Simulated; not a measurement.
System: GaAs, space group F-43m (No. 216).

Input file:
```
crystal:
  lattice:
    - [0.0, 2.734568935, 2.734568935]
    - [2.734568935, 0.0, 2.734568935]
    - [2.734568935, 2.734568935, 0.0]
  atoms:
    - { symbol: Ga, position: [0.0, 0.0, 0.0] }
    - { symbol: As, position: [0.75, 0.75, 0.75] }
basis:
  ecutwfc: 420
kpoints:
  mp_grid: { grid: [12, 12, 12] }
hamiltonian:
  xc: pbesol
scf:
  occupations: { method: fixed }
output:
  eigenvalues: true
phonons:
  method: dfpt
  dielectric: true
  rigid_motions: translations
  eigenvectors: true
```

Run as:
```bash
dft run input.yaml --threads 1 --pin off --max-ram 3072MiB --backend cpu --events-out ev --progress --plain --runs-dir out
```

Method: optical phonons of an insulator on the approach to the zone centre along x, y and z with the field of polar modes, imaginary frequencies are negative; plane waves with PAW datasets. Level: PBEsol, no spin polarisation.

wave cutoff 420 eV; k mesh 12×12×12; occupations fixed; pressure 9 GPa.

What does the calculation give for the polar optical modes, transverse and longitudinal, approaching the zone centre along x?

The transverse (TO, twofold) lines lie at 296.9 and the longitudinal (LO) ones at 313.6 cm⁻¹, the same along x, y and z by the cubic symmetry.

| at | frequency (cm⁻¹) | degeneracy | dipole strength ((D/Å)²/amu) |
| --- | --- | --- | --- |
| x | 296.9 | 2 | 4.75 |
| x | 313.6 | 1 | 2.38 |

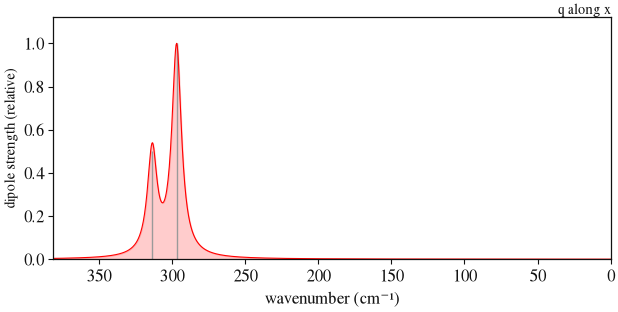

Lines are broadened by Lorentzians of 8 cm⁻¹ full width; the spectrum is scaled to its strongest line.

Caveats: response not fully shown to be converged on the k mesh.
